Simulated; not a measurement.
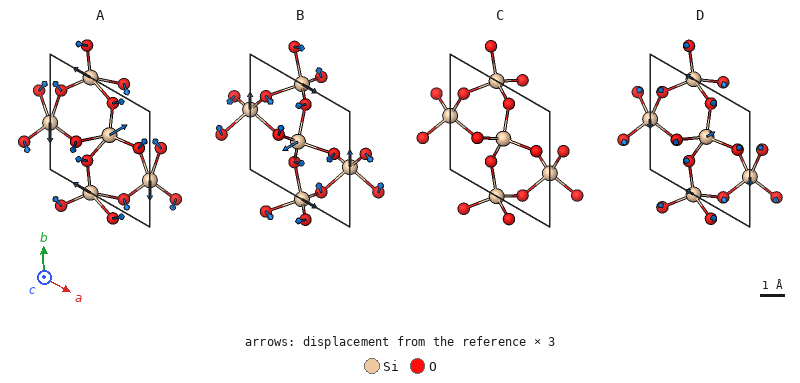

Energy scan for solid SiO2 (P3_221), in which a normal mode at the zone centre is frozen in with the cell fixed, the amplitude being the largest displacement of an atom. Style: ball-and-stick. Shown: the cell of the calculation, along the c axis. Blue arrows: displacements from the reference.

The calculation used an electronic-structure code, DFT PBE+D3(BJ), scalar-relativistic, plane waves, PAW. (plane-wave cutoff 420 eV; k-point mesh 6 × 6 × 4; occupations gaussian; smearing width 0.05 eV; no spin polarisation). Energies (free energies at the smearing named) are counted from the relaxed crystal.

Question: Rank the frames from lowest to highest energy.

Answer: Lowest first: C (the amplitude 0.00 Å, 0.00 eV/cell), D (the amplitude −0.15 Å, 0.87 eV/cell), B (the amplitude 0.2625 Å, 2.36 eV/cell), A (the amplitude −0.30 Å, 3.84 eV/cell). Over the whole scan: the harmonic wavenumber of the mode is 336 cm⁻¹, a stable vibration. Of the computed points the lowest is at the amplitude 0.00 Å, 0.00 eV/cell. The end points stand at 3.84 eV/cell (−0.30 Å) and 3.10 eV/cell (0.30 Å). The well is lopsided: at ±0.3000 Å the energy is 1.2 times higher on the negative side. The distortion keeps the space group P3_221.

Wall time of the runs, where recorded: PBE+D3(BJ) single point (10 runs, 9 atoms), 1.8 to 2.5 s each; PBE+D3(BJ) phonon run, 48 s. They ran on 2 threads of Intel Xeon 6975P-C (Granite Rapids). The times give a sense of scale, and aren't a controlled comparison. The hosts were shared, so the times are rough. The program was a development build.
